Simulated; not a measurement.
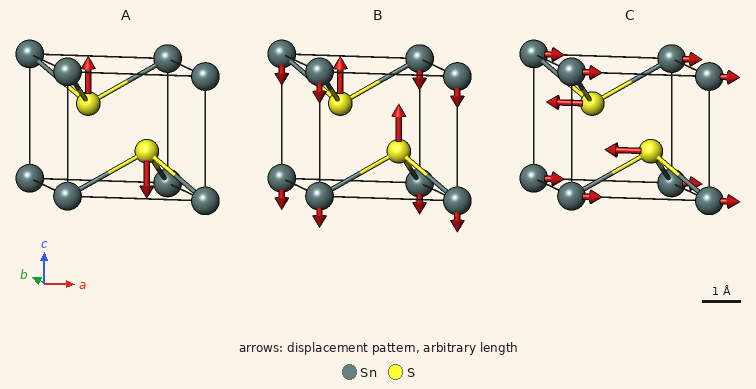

Three optical modes of a crystal of SnS2 relaxed at 50 GPa at the zone centre, in no order (one member of each degenerate set). Displacements are drawn as red arrows; their common scale and sign are arbitrary. Style: ball-and-stick. Shown: the cell of the calculation, slightly off an axis.

The calculation used an electronic-structure code, DFT LDA, scalar-relativistic, plane waves, PAW. Settings: plane-wave cutoff 420 eV; k-point mesh 12 × 12 × 12; occupations fermi dirac; smearing width 0.15 eV; target pressure 50 GPa; no spin polarisation.

The frequencies depend somewhat on the k-mesh and the smearing.

Question: Rank the modes by frequency, softest first.

Answer: B (262 cm⁻¹), C (304 cm⁻¹), A (352 cm⁻¹). B, A₂u: The S sublattice moves against the Sn sublattice, along c; the kinetic energy is shared as S 65 %, Sn 35 %. C, E_u: The S sublattice moves against the Sn sublattice, along a; it stretches short S–Sn bonds (2.47 Å); the kinetic energy is shared as S 65 %, Sn 35 %. A, A₁g: The Sn atoms stay at rest; all motion is along c; atoms of one kind move against one another, with no net shift of their sublattice. The crystal is metallic in this run.

Run time: the LDA phonon run behind this took 2.5 min (wall time) on one thread of Arm Neoverse V1, with a peak memory of 1.3 GiB. Command: `dft run input.yaml --threads 1 --pin off --max-ram 3072MiB --backend cpu --events-out ev --progress --plain --runs-dir out`. The host was shared with other jobs. The program was a development build.
